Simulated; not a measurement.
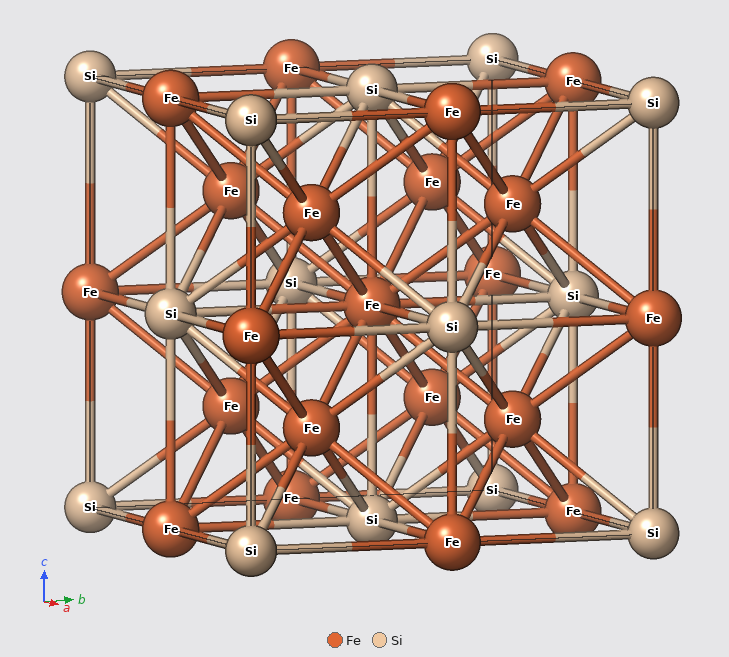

We look at a ball-and-stick model of the crystal slightly off an axis. One conventional unit cell is outlined, and atoms on its boundary appear in each equivalent place. Cell: a = 5.60 Å, b = 5.60 Å, c = 5.60 Å, α = 90.00°, β = 90.00°, γ = 90.00°.

The structure comes from a structure as deposited in the Crystallography Open Database. Earlier steps of the study may have refined or changed the cell and positions. A calculation with the program used it as input.

Describe the arrangement of the atoms.

Answer. It has the composition Fe$_{3}$Si. Space group Fm-3m (No. 225), lattice face-centred cubic. In terms of structure types, this is D0₃ (BiF₃ or Fe₃Al type). In the cell are 12 Fe, 4 Si, which makes 4 formula units. Counting atoms within bonding range gives coordination numbers of Fe 8 to 14 (mean 10.0) and Si 14. Some metal-metal contacts may not be counted.

Results below were computed with DFT PBE, scalar-relativistic, plane waves, PAW; the settings were 420 eV cutoff, k-points about 0.14 Å⁻¹ apart, Gaussian smearing of 0.1 eV, collinear spins.

Which atoms carry magnetic moments in this run, and how do they order?

Answer. The state reached is ferromagnetic. Sizes: Fe 1.3 to 2.5 μB; net moment 5.0 μB in the run's cell of 4 atoms.

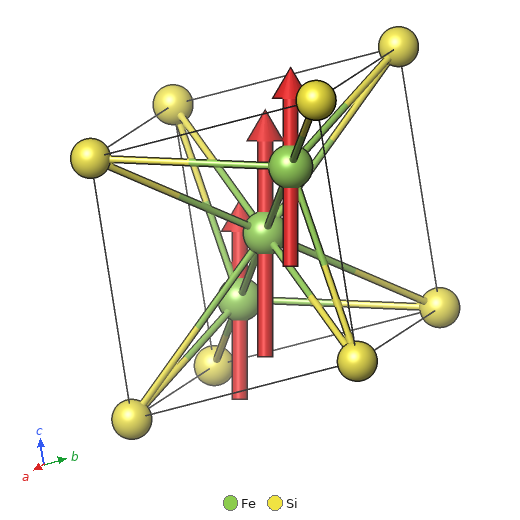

Site moments above 0.25 μB as arrows, small induced ones on non-metal atoms left out (red along the largest or up, blue against, purple across). The run's cell of 4 atoms is drawn, so axes and origin can differ from the first picture.

Predict the gap.

Answer. No gap: in this calculation bands cross the Fermi level.

What charge does Bader's analysis assign to each element?

Answer. Fe -0.13 to +0.25 e; Si +0.01 e.

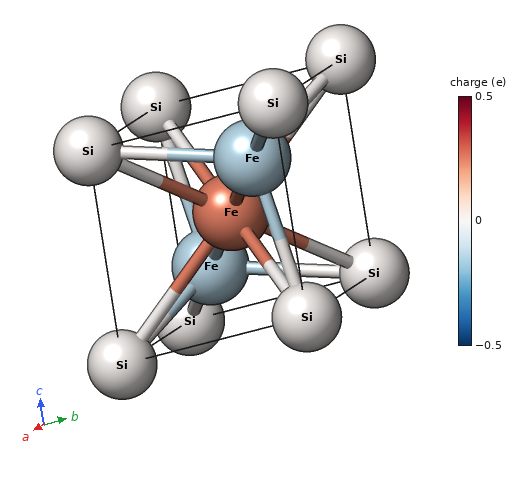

The atoms coloured by those charges. The run's cell of 4 atoms is drawn, so axes and origin can differ from the first picture.

Is the structure in equilibrium?

Answer. Yes. All forces vanish to within 0.01 eV/Å. The pressure is 0.0 GPa, close to zero.

Timing: the run behind this (4 atoms in its input, 3 SCF iterations) needed 90 s (wall time) on one thread of Arm Neoverse V2. Command: `dft run input.yaml --threads 1 --pin off --max-ram 2560MiB --backend cpu --events-out ev --progress --plain --runs-dir out`. The host was shared, and the program was a development build.
